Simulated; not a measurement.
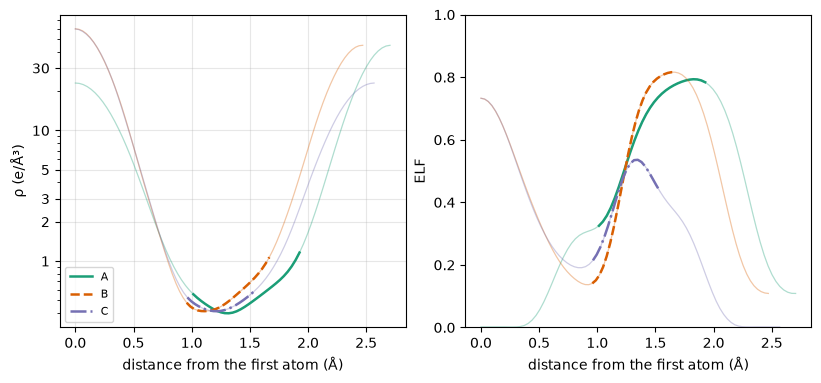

NiSbSe. Valence electron density and electron localisation function along straight lines between neighbouring atoms. Thin, pale parts lie inside the atomic spheres.

Space group P2₁3; computed pressure about 2 GPa in this cell; computed without spin polarisation.

All numbers below come from DFT PBE, scalar-relativistic, plane waves, PAW.

Core electrons are frozen (PAW), and the valence fields are smoothed inside the atomic spheres.

> Which curve belongs to which contact (Ni–Sb, Ni–Se and Sb–Se)? The first atom named is at distance zero.

Curve A: Sb–Se (2.70 Å): the density is about 0.4 e/Å³ at the midpoint; the ELF is about 0.65 at the midpoint. Curve B: Ni–Se (2.47 Å): the density is about 0.44 e/Å³ at the midpoint; the ELF is about 0.50 at the midpoint. Curve C: Ni–Sb (2.57 Å): ρ at the midpoint is about 0.42 e/Å³; the ELF reaches about 0.55 near the midpoint.

Time and hardware: the PBE relaxation behind this (12 atoms in its input) needed 2.7 min of wall time on 2 threads of Arm Neoverse V2. The host was shared, and the program was a development build.
